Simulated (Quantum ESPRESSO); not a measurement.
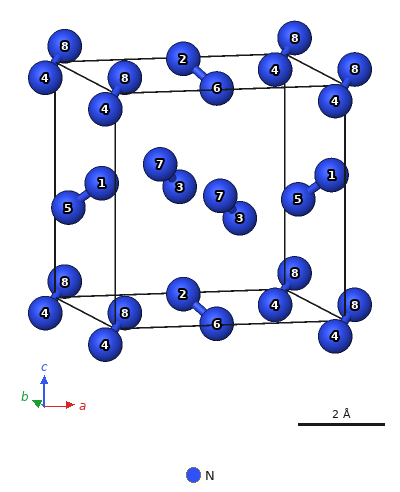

**Figure 1.** The structure (ball-and-stick view of the cell of the calculation, seen slightly off an axis; atoms are numbered from 1 in the order of the input). An atom can appear more than once, as a periodic image. Near neighbours in the periodic cell (some may lie outside the picture): N has 1 N at 1.11 Å.

# Electronic-structure run, with input and output: N

The run: band-structure run of N (8 atoms in the cell). Method and program: Kohn-Sham DFT of a periodic cell, LDA, GBRV 1.5 LDA, no spin polarisation (Quantum ESPRESSO 7.5).

The structure derives from a Materials Project entry.

## Input file
```
&CONTROL
  calculation = 'scf'
  prefix = 'pwscf'
  outdir = './tmp'
  pseudo_dir = './pseudo'
  tprnfor = .true.
  tstress = .true.
  disk_io = 'low'
/
&SYSTEM
  ibrav = 0
  nat = 8
  ntyp = 1
  ecutwfc = 45
  ecutrho = 360
  nbnd = 28
  occupations = 'smearing'
  smearing = 'fd'
  degauss = 0.00367493
/
&ELECTRONS
  conv_thr = 1.6d-09
  electron_maxstep = 120
  mixing_beta = 0.5
/
ATOMIC_SPECIES
N     14.0070 n_lda_v1.2.uspp.F.UPF
CELL_PARAMETERS angstrom
   5.5605176600    0.0000000000    0.0000000000
   0.0000000000    5.5605176600    0.0000000000
   0.0000000000    0.0000000000    5.5605176600
ATOMIC_POSITIONS crystal
N      0.0573973300    0.4426026700    0.5573973300
N      0.4426026700    0.5573973300    0.0573973300
N      0.5573973300    0.0573973300    0.4426026700
N      0.9426026700    0.9426026700    0.9426026700
N      0.9426026700    0.5573973300    0.4426026700
N      0.5573973300    0.4426026700    0.9426026700
N      0.4426026700    0.9426026700    0.5573973300
N      0.0573973300    0.0573973300    0.0573973300
K_POINTS automatic
5 5 5 0 0 0
```

## File bands.in
```
&CONTROL
  calculation = 'bands'
  prefix = 'pwscf'
  outdir = './tmp'
  pseudo_dir = './pseudo'
  disk_io = 'low'
  verbosity = 'high'
/
&SYSTEM
  ibrav = 0
  nat = 8
  ntyp = 1
  ecutwfc = 45
  ecutrho = 360
  nbnd = 28
  occupations = 'smearing'
  smearing = 'fd'
  degauss = 0.00367493
/
&ELECTRONS
  conv_thr = 1d-08
  electron_maxstep = 120
  mixing_beta = 0.5
  diago_full_acc = .true.
  startingwfc = 'random'
/
ATOMIC_SPECIES
N     14.0070 n_lda_v1.2.uspp.F.UPF
CELL_PARAMETERS angstrom
   5.5605176600    0.0000000000    0.0000000000
   0.0000000000    5.5605176600    0.0000000000
   0.0000000000    0.0000000000    5.5605176600
ATOMIC_POSITIONS crystal
N      0.0573973300    0.4426026700    0.5573973300
N      0.4426026700    0.5573973300    0.0573973300
N      0.5573973300    0.0573973300    0.4426026700
N      0.9426026700    0.9426026700    0.9426026700
N      0.9426026700    0.5573973300    0.4426026700
N      0.5573973300    0.4426026700    0.9426026700
N      0.4426026700    0.9426026700    0.5573973300
N      0.0573973300    0.0573973300    0.0573973300
K_POINTS crystal
60
 0.0000000000  0.0000000000  0.0000000000 1
 0.0000000000  0.0714285714  0.0000000000 1
 0.0000000000  0.1428571429  0.0000000000 1
 0.0000000000  0.2142857143  0.0000000000 1
 0.0000000000  0.2857142857  0.0000000000 1
 0.0000000000  0.3571428571  0.0000000000 1
 0.0000000000  0.4285714286  0.0000000000 1
 0.0000000000  0.5000000000  0.0000000000 1
 0.0714285714  0.5000000000  0.0000000000 1
 0.1428571429  0.5000000000  0.0000000000 1
 0.2142857143  0.5000000000  0.0000000000 1
 0.2857142857  0.5000000000  0.0000000000 1
 0.3571428571  0.5000000000  0.0000000000 1
 0.4285714286  0.5000000000  0.0000000000 1
 0.5000000000  0.5000000000  0.0000000000 1
 0.4545454545  0.4545454545  0.0000000000 1
 0.4090909091  0.4090909091  0.0000000000 1
 0.3636363636  0.3636363636  0.0000000000 1
 0.3181818182  0.3181818182  0.0000000000 1
 0.2727272727  0.2727272727  0.0000000000 1
 0.2272727273  0.2272727273  0.0000000000 1
 0.1818181818  0.1818181818  0.0000000000 1
 0.1363636364  0.1363636364  0.0000000000 1
 0.0909090909  0.0909090909  0.0000000000 1
 0.0454545455  0.0454545455  0.0000000000 1
 0.0000000000  0.0000000000  0.0000000000 1
 0.0357142857  0.0357142857  0.0357142857 1
 0.0714285714  0.0714285714  0.0714285714 1
 0.1071428571  0.1071428571  0.1071428571 1
 0.1428571429  0.1428571429  0.1428571429 1
 0.1785714286  0.1785714286  0.1785714286 1
 0.2142857143  0.2142857143  0.2142857143 1
 0.2500000000  0.2500000000  0.2500000000 1
 0.2857142857  0.2857142857  0.2857142857 1
 0.3214285714  0.3214285714  0.3214285714 1
 0.3571428571  0.3571428571  0.3571428571 1
 0.3928571429  0.3928571429  0.3928571429 1
 0.4285714286  0.4285714286  0.4285714286 1
 0.4642857143  0.4642857143  0.4642857143 1
 0.5000000000  0.5000000000  0.5000000000 1
 0.4545454545  0.5000000000  0.4545454545 1
 0.4090909091  0.5000000000  0.4090909091 1
 0.3636363636  0.5000000000  0.3636363636 1
 0.3181818182  0.5000000000  0.3181818182 1
 0.2727272727  0.5000000000  0.2727272727 1
 0.2272727273  0.5000000000  0.2272727273 1
 0.1818181818  0.5000000000  0.1818181818 1
 0.1363636364  0.5000000000  0.1363636364 1
 0.0909090909  0.5000000000  0.0909090909 1
 0.0454545455  0.5000000000  0.0454545455 1
 0.0000000000  0.5000000000  0.0000000000 1
 0.5000000000  0.5000000000  0.0000000000 1
 0.5000000000  0.5000000000  0.0625000000 1
 0.5000000000  0.5000000000  0.1250000000 1
 0.5000000000  0.5000000000  0.1875000000 1
 0.5000000000  0.5000000000  0.2500000000 1
 0.5000000000  0.5000000000  0.3125000000 1
 0.5000000000  0.5000000000  0.3750000000 1
 0.5000000000  0.5000000000  0.4375000000 1
 0.5000000000  0.5000000000  0.5000000000 1
```

Machine: 2 threads of Intel Xeon (Granite Rapids), 128 GiB of memory available, shared host.

Run as:
```bash
OMP_NUM_THREADS=1 mpirun -n 2 pw.x -nk 2 -in pw.in > pw.out
OMP_NUM_THREADS=1 mpirun -n 2 pw.x -nk 2 -in bands.in > bands.out
```

## Log
```
This program is part of the open-source Quantum ESPRESSO suite
     for quantum simulation of materials; please cite
         "P. Giannozzi et al., J. Phys.:Condens. Matter 21 395502 (2009);
         "P. Giannozzi et al., J. Phys.:Condens. Matter 29 465901 (2017);
         "P. Giannozzi et al., J. Chem. Phys. 152 154105 (2020);
          URL
     in publications or presentations arising from this work. More details at

     Message from routine setup:
     using ibrav=0 with symmetry is DISCOURAGED, use correct ibrav instead

     K-points division:     npool     =       2
     Subspace diagonalization in iterative solution of the eigenvalue problem:
     a serial algorithm will be used

     G-vector sticks info
     --------------------
     sticks:   dense  smooth     PW     G-vecs:    dense   smooth      PW
     Sum        3149    1581    437               133819    47257    7075

     Using Slab Decomposition

     bravais-lattice index     =            0
     lattice parameter (alat)  =      10.5079  a.u.
     unit-cell volume          =    1160.2251 (a.u.)^3
     number of atoms/cell      =            8
     number of atomic types    =            1
     number of electrons       =        40.00
     number of Kohn-Sham states=           28
     kinetic-energy cutoff     =      45.0000  Ry
     charge density cutoff     =     360.0000  Ry
     scf convergence threshold =      1.6E-09
     mixing beta               =       0.5000
     number of iterations used =            8  plain     mixing
     Exchange-correlation= SLA  PZ   NOGX NOGC
                           (   1   1   0   0   0   0   0)

     celldm(1)=  10.507855  celldm(2)=   0.000000  celldm(3)=   0.000000
     celldm(4)=   0.000000  celldm(5)=   0.000000  celldm(6)=   0.000000

     crystal axes: (cart. coord. in units of alat)
               a(1) = (   1.000000   0.000000   0.000000 )
               a(2) = (   0.000000   1.000000   0.000000 )
               a(3) = (   0.000000   0.000000   1.000000 )

     reciprocal axes: (cart. coord. in units 2 pi/alat)
               b(1) = (  1.000000  0.000000  0.000000 )
               b(2) = (  0.000000  1.000000  0.000000 )
               b(3) = (  0.000000  0.000000  1.000000 )

     PseudoPot. # 1 for N  read from file:
     n_lda_v1.2.uspp.F.UPF
     Pseudo is Ultrasoft + core correction, Zval =  5.0
     Generated by new atomic code, or converted to UPF format
     Using radial grid of  729 points,  4 beta functions with:
                l(1) =   0
                l(2) =   0
                l(3) =   1
                l(4) =   1
     Q(r) pseudized with  8 coefficients,  rinner =    0.900   0.900   0.900

     atomic species   valence    mass     pseudopotential
     N                 5.00    14.00700     N ( 1.00)

     24 Sym. Ops., with inversion, found (18 have fractional translation)

   Cartesian axes

     site n.     atom                  positions (alat units)
         1        N      tau(   1) = (   0.0573973   0.4426027   0.5573973  )
         2        N      tau(   2) = (   0.4426027   0.5573973   0.0573973  )
         3        N      tau(   3) = (   0.5573973   0.0573973   0.4426027  )
         4        N      tau(   4) = (   0.9426027   0.9426027   0.9426027  )
         5        N      tau(   5) = (   0.9426027   0.5573973   0.4426027  )
         6        N      tau(   6) = (   0.5573973   0.4426027   0.9426027  )
         7        N      tau(   7) = (   0.4426027   0.9426027   0.5573973  )
         8        N      tau(   8) = (   0.0573973   0.0573973   0.0573973  )

     number of k points=    11  Fermi-Dirac smearing, width (Ry)=  0.0037
                       cart. coord. in units 2pi/alat
        k(    1) = (   0.0000000   0.0000000   0.0000000), wk =   0.0160000
        k(    2) = (   0.0000000   0.0000000   0.2000000), wk =   0.0960000
        k(    3) = (   0.0000000   0.0000000   0.4000000), wk =   0.0960000
        k(    4) = (   0.0000000   0.2000000   0.2000000), wk =   0.1920000
        k(    5) = (   0.0000000   0.2000000   0.4000000), wk =   0.1920000
        k(    6) = (   0.0000000   0.4000000   0.4000000), wk =   0.1920000
        k(    7) = (   0.2000000   0.2000000   0.2000000), wk =   0.1280000
        k(    8) = (   0.2000000   0.2000000   0.4000000), wk =   0.3840000
        k(    9) = (   0.2000000   0.4000000   0.4000000), wk =   0.3840000
        k(   10) = (   0.4000000   0.4000000   0.4000000), wk =   0.1280000
        k(   11) = (   0.0000000   0.4000000   0.2000000), wk =   0.1920000

     Dense  grid:   133819 G-vectors     FFT dimensions: (  64,  64,  64)

     Smooth grid:    47257 G-vectors     FFT dimensions: (  48,  48,  48)

     Initial potential from superposition of free atoms

     starting charge      39.9999, renormalised to      40.0000
     Starting wfcs are   32 randomized atomic wfcs

     Self-consistent Calculation

     iteration #  1     ecut=    45.00 Ry     beta= 0.50
     Davidson diagonalization with overlap
     ethr =  1.00E-02,  avg # of iterations =  2.0

     total energy              =    -161.00257157 Ry
     estimated scf accuracy    <       0.55238422 Ry

     iteration #  2     ecut=    45.00 Ry     beta= 0.50
     Davidson diagonalization with overlap
     ethr =  1.38E-03,  avg # of iterations =  2.0

     total energy              =    -161.03494128 Ry
     estimated scf accuracy    <       0.04805118 Ry

     iteration #  3     ecut=    45.00 Ry     beta= 0.50
     Davidson diagonalization with overlap
     ethr =  1.20E-04,  avg # of iterations =  2.0

     total energy              =    -161.03799721 Ry
     estimated scf accuracy    <       0.00386188 Ry

     iteration #  4     ecut=    45.00 Ry     beta= 0.50
     Davidson diagonalization with overlap
     ethr =  9.65E-06,  avg # of iterations =  2.0

     total energy              =    -161.03831337 Ry
     estimated scf accuracy    <       0.00005389 Ry

     iteration #  5     ecut=    45.00 Ry     beta= 0.50
     Davidson diagonalization with overlap
     ethr =  1.35E-07,  avg # of iterations =  2.0

     total energy              =    -161.03832923 Ry
     estimated scf accuracy    <       0.00000120 Ry

     iteration #  6     ecut=    45.00 Ry     beta= 0.50
     Davidson diagonalization with overlap
     ethr =  3.00E-09,  avg # of iterations =  2.7

     total energy              =    -161.03832931 Ry
     estimated scf accuracy    <       0.00000058 Ry

     iteration #  7     ecut=    45.00 Ry     beta= 0.50
     Davidson diagonalization with overlap
     ethr =  1.45E-09,  avg # of iterations =  2.0

     total energy              =    -161.03832947 Ry
     estimated scf accuracy    <       0.00000003 Ry

     iteration #  8     ecut=    45.00 Ry     beta= 0.50
     Davidson diagonalization with overlap
     ethr =  7.36E-11,  avg # of iterations =  2.0

     total energy              =    -161.03832947 Ry
     estimated scf accuracy    <          6.4E-09 Ry

     iteration #  9     ecut=    45.00 Ry     beta= 0.50
     Davidson diagonalization with overlap
     ethr =  1.60E-11,  avg # of iterations =  2.0

     End of self-consistent calculation

          k = 0.0000 0.0000 0.0000 (  5887 PWs)   bands (ev):

   -23.6958 -23.6274 -23.6274 -23.6274  -8.9512  -8.9512  -8.9512  -8.7271
    -7.3792  -7.3792  -7.3792  -7.1771  -7.1771  -6.9748  -6.9748  -6.9748
    -6.5831  -5.5577  -5.5577  -5.5577   1.5391   1.5391   1.5391   2.4846
     2.4846   2.4846   2.8071   2.8071

          k = 0.0000 0.0000 0.2000 (  5927 PWs)   bands (ev):

   -23.6893 -23.6339 -23.6273 -23.6273  -8.9437  -8.9413  -8.9280  -8.7465
    -7.4064  -7.3793  -7.3720  -7.2082  -7.1644  -7.1171  -7.0066  -6.9996
    -6.3534  -5.6048  -5.5468  -5.5461   1.6199   1.6284   1.6729   2.4444
     2.4559   2.5176   2.7129   2.7785

          k = 0.0000 0.0000 0.4000 (  5910 PWs)   bands (ev):

   -23.6721 -23.6510 -23.6272 -23.6272  -8.9291  -8.9265  -8.8689  -8.7995
    -7.4480  -7.4288  -7.3408  -7.2780  -7.1609  -7.1234  -7.0850  -7.0597
    -6.0193  -5.7566  -5.5288  -5.5281   1.7848   1.7981   2.0184   2.3580
     2.3743   2.4240   2.6018   2.7015

          k = 0.0000 0.2000 0.2000 (  5904 PWs)   bands (ev):

   -23.6833 -23.6332 -23.6332 -23.6279  -8.9411  -8.9268  -8.9197  -8.7671
    -7.4522  -7.3990  -7.3169  -7.2105  -7.1986  -7.1696  -7.0215  -6.9892
    -6.2279  -5.5949  -5.5934  -5.5459   1.6908   1.7533   1.7578   2.4203
     2.4683   2.4890   2.6752   2.7114

          k = 0.0000 0.2000 0.4000 (  5906 PWs)   bands (ev):

   -23.6678 -23.6486 -23.6315 -23.6294  -8.9301  -8.9175  -8.8808  -8.8197
    -7.4774  -7.4081  -7.3580  -7.2812  -7.1491  -7.1215  -7.0638  -7.0497
    -5.9717  -5.7382  -5.5719  -5.5523   1.8524   1.9022   2.0722   2.3528
     2.4016   2.4332   2.5425   2.6254

          k = 0.0000 0.4000 0.4000 (  5930 PWs)   bands (ev):

   -23.6565 -23.6426 -23.6426 -23.6353  -8.9207  -8.9034  -8.8995  -8.8633
    -7.4728  -7.4155  -7.3757  -7.3195  -7.1124  -7.1032  -7.0551  -7.0320
    -5.8428  -5.6876  -5.6869  -5.6163   2.0342   2.1426   2.1521   2.3490
     2.3731   2.4205   2.4417   2.4714

          k = 0.2000 0.2000 0.2000 (  5893 PWs)   bands (ev):

   -23.6780 -23.6331 -23.6331 -23.6331  -8.9343  -8.9343  -8.9103  -8.7891
    -7.4906  -7.3401  -7.3401  -7.2638  -7.1776  -7.1776  -6.9986  -6.9986
    -6.1454  -5.6033  -5.6033  -5.5775   1.7651   1.8469   1.8469   2.4052
     2.4628   2.4628   2.6504   2.6504

          k = 0.2000 0.2000 0.4000 (  5935 PWs)   bands (ev):

   -23.6641 -23.6469 -23.6330 -23.6330  -8.9329  -8.9256  -8.8908  -8.8411
    -7.4902  -7.4207  -7.3048  -7.2804  -7.1628  -7.1283  -7.0294  -7.0218
    -5.9443  -5.7355  -5.6020  -5.5907   1.9224   1.9837   2.1206   2.3403
     2.3890   2.4266   2.5217   2.5853

          k = 0.2000 0.4000 0.4000 (  5910 PWs)   bands (ev):

   -23.6544 -23.6425 -23.6425 -23.6372  -8.9342  -8.9245  -8.9134  -8.8866
    -7.4572  -7.3853  -7.3682  -7.3186  -7.0930  -7.0727  -7.0230  -7.0103
    -5.8500  -5.7168  -5.7070  -5.6565   2.0730   2.1720   2.2018   2.3215
     2.3626   2.3938   2.4659   2.4754

          k = 0.4000 0.4000 0.4000 (  5917 PWs)   bands (ev):

   -23.6489 -23.6424 -23.6424 -23.6424  -8.9498  -8.9498  -8.9420  -8.9294
    -7.4074  -7.3536  -7.3498  -7.3498  -7.0218  -7.0218  -6.9832  -6.9832
    -5.8335  -5.7567  -5.7567  -5.7462   2.1540   2.2414   2.2414   2.2525
     2.3927   2.3927   2.4642   2.4642

          k = 0.0000 0.4000 0.2000 (  5906 PWs)   bands (ev):

   -23.6678 -23.6486 -23.6315 -23.6294  -8.9274  -8.9240  -8.8772  -8.8191
    -7.4825  -7.4554  -7.2547  -7.2407  -7.2283  -7.1655  -7.0573  -7.0250
    -5.9718  -5.7387  -5.5703  -5.5532   1.8607   1.9002   2.0685   2.3615
     2.3645   2.4332   2.5565   2.6385

     the Fermi energy is    -3.5687 ev

!    total energy              =    -161.03832947 Ry
     estimated scf accuracy    <          1.1E-11 Ry
     smearing contrib. (-TS)   =       0.00000000 Ry
     internal energy E=F+TS    =    -161.03832947 Ry

     The total energy is F=E-TS. E is the sum of the following terms:
     one-electron contribution =    -114.40111966 Ry
     hartree contribution      =      67.10290852 Ry
     xc contribution           =     -40.84632402 Ry
     ewald contribution        =     -72.89379431 Ry

     convergence has been achieved in   9 iterations

     Forces acting on atoms (cartesian axes, Ry/au):

     atom    1 type  1   force =    -0.01537439    0.01537439   -0.01537439
     atom    2 type  1   force =     0.01537439   -0.01537439   -0.01537439
     atom    3 type  1   force =    -0.01537439   -0.01537439    0.01537439
     atom    4 type  1   force =     0.01537439    0.01537439    0.01537439
     atom    5 type  1   force =     0.01537439   -0.01537439    0.01537439
     atom    6 type  1   force =    -0.01537439    0.01537439    0.01537439
     atom    7 type  1   force =     0.01537439    0.01537439   -0.01537439
     atom    8 type  1   force =    -0.01537439   -0.01537439   -0.01537439

     Total force =     0.075319     Total SCF correction =     0.000008

     Computing stress (Cartesian axis) and pressure

          total   stress  (Ry/bohr**3)                   (kbar)     P=      -15.37
  -0.00010448   0.00000000   0.00000000          -15.37        0.00        0.00
   0.00000000  -0.00010448   0.00000000            0.00      -15.37        0.00
   0.00000000   0.00000000  -0.00010448            0.00        0.00      -15.37

=------------------------------------------------------------------------------=
   JOB DONE.
=------------------------------------------------------------------------------=
```

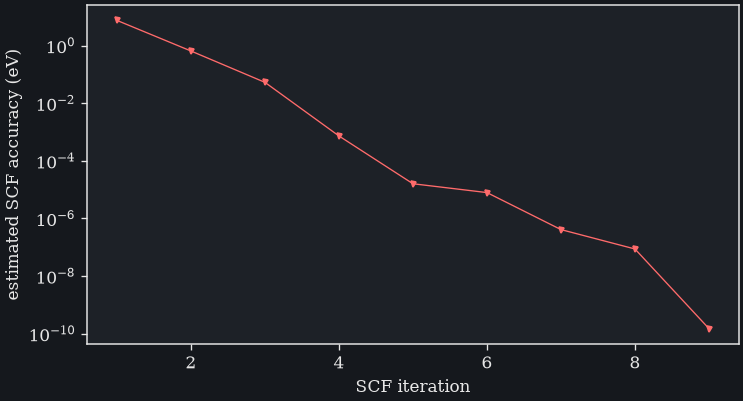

**Figure 2.** Convergence of the self-consistent field: estimated SCF accuracy against the iteration. The field takes 9 iterations in all.

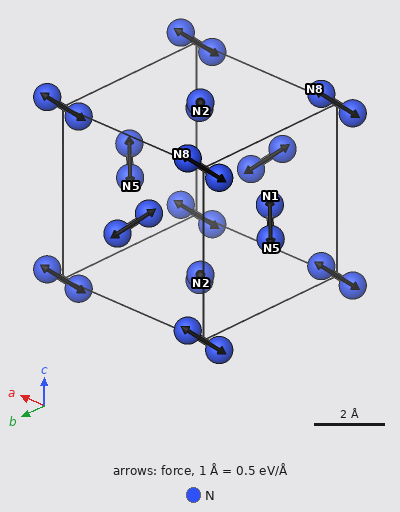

**Figure 3.** Forces on the atoms as black arrows (ball-and-stick view of the cell of the calculation, seen at an oblique angle; atoms are numbered from 1 in the order of the input). The largest act on all 8 N atoms (0.68 eV/Å). The geometry is not a stationary point of this energy.

## Key numbers

| quantity | value |
| --- | --- |
| outcome | converged |
| space group (tolerance 0.01 Å) | Pa-3 (205) |
| electrons treated | 40 |
| free energy | −2191.0381 eV |
| Fermi energy | −3.569 eV |
| gap on the k-point mesh | 7.07 eV |
| gap on the band path | 7.06 eV |
| pressure | −1.54 GPa |
| largest force (length of the vector) | 0.685 eV/Å |
| wall time | 51 s (CPU time 100 s) |
| peak memory | 0.34 GiB |
